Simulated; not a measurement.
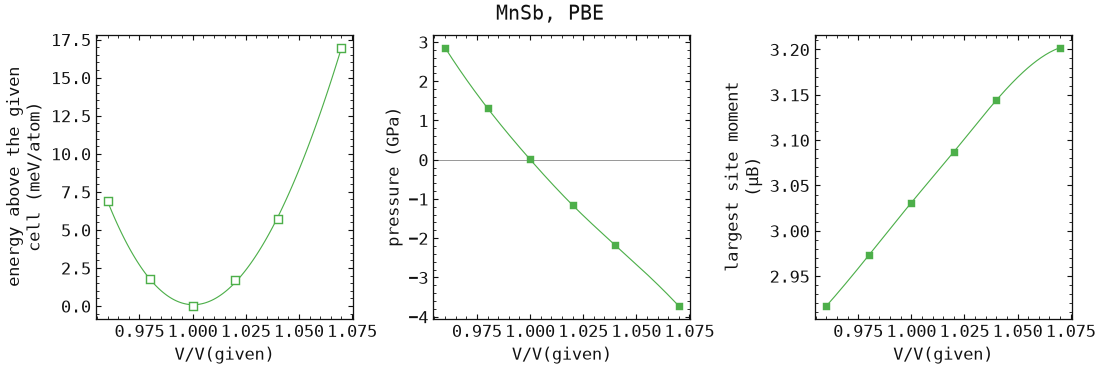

The plot gives the computed energy above the given cell, pressure and largest site moment against V/V(given) for MnSb, space group P6_3/mmc (No. 194).

Cell as given: a = 4.099 Å, b = 4.099 Å, c = 5.594 Å, α = 90.00°, β = 90.00°, γ = 120.00°; 4 atoms.

Calculation: plane-wave density functional theory, PAW datasets, Gaussian smearing 0.05 eV: equation of state, the given cell scaled in volume with shape and atoms relaxed at each volume (as far as symmetry leaves them free); third-order Birch-Murnaghan fit. Level: PBE, spin-orbit.

```
    setting    value
    PAW set   soft_2
  spin axis        z
wave cutoff   420 eV
     k mesh  10×10×6
```

V(given) is 20.35 Å³/atom.

Q: What equilibrium volume and bulk modulus follow from the curve?

A: A third-order Birch–Murnaghan fit gives V0 = 20.36 Å³/atom, B0 = 61.3 GPa and B′ = 4.1.

Q: How does the pressure vary with V/V(given)?

A: It falls from 2.856 GPa at V/V(given) 0.96 to −3.729 GPa at 1.07, and changes sign near 1.00.

Q: Read off the course of the largest site moment.

A: It rises from 2.917 μB at V/V(given) 0.96 to 3.202 μB at 1.07.

Q: Is there a gap?

A: No, the levels on the k mesh show a metal at every point.

Limits of the calculation: stress loosely converged.

Run times: 6 of the runs behind this (inputs of 4 atoms) needed 88 s to 3 min of wall time each (median 1.8 min), on 4 threads of Arm Neoverse V2. Launch command: `dft run input.yaml --threads 4 --pin off --max-ram 7168MiB --backend cpu --events-out ev --progress --plain --runs-dir out`. The hosts were shared, so the times are rough. The program was a development build.
